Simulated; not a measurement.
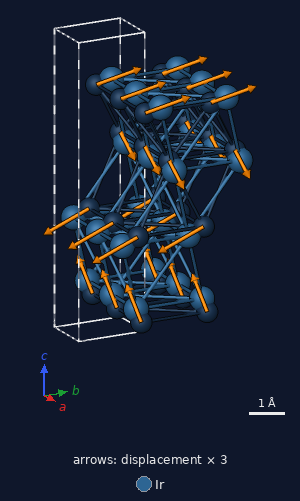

This is a relaxation of solid Ir (set up in P1). The starting structure is drawn faded, the final one solid; orange arrows show the displacements, 3 times their true length.

A ball-and-stick model of the cell of the calculation, repeated 3 × 2 × 1 with one cell outlined, seen slightly off an axis.

Case: a zone-boundary wave of random shape, sigma 0.4 Å; relaxed back.

Theory: DFT r2SCAN, scalar-relativistic, plane waves, PAW. Set-up: plane-wave cutoff 500 eV; k-point mesh 12 × 12 × 4; occupations gaussian; smearing width 0.15 eV; no spin polarisation; atoms relaxed in a fixed cell; force threshold 0.01 eV/Å; at most 80 steps.

What did the optimiser do to the structure, and how much energy did it gain?

Answer. The largest move is that of an Ir atom, 0.53 Å in a general direction near [−2 −3 −1]. The cell stays as it was. Among the contacts that change: Ir–Ir 3.346 → 2.636 Å, Ir–Ir 2.086 → 2.636 Å, Ir–Ir 3.127 → 2.636 Å, Ir–Ir 3.084 → 2.636 Å. New near contacts form, among them: Ir–Ir (3.35 → 2.64 Å). The space group (tolerance 0.01 Å) goes from P1 (No. 1) to P-3m1 (No. 164). Over 5 accepted moves (6 points after the start) the energy falls by 1313 meV per atom. Largest force component: 13 eV/Å at the start, 0.0076 eV/Å at the end. 1 step only repeated the SCF at the same geometry.

Timing: the r2SCAN relaxation behind this (4 atoms in its input) took 16 min of wall time on 2 threads of Intel Xeon at 2.5 GHz (Skylake/Cascade Lake), with a peak memory of 1.2 GiB. The command was `dft run input.yaml --threads 2 --pin off --max-ram 5120MiB --backend cpu --events-out ev --progress --plain --runs-dir out`. The host was shared with other jobs. The program was a development build.
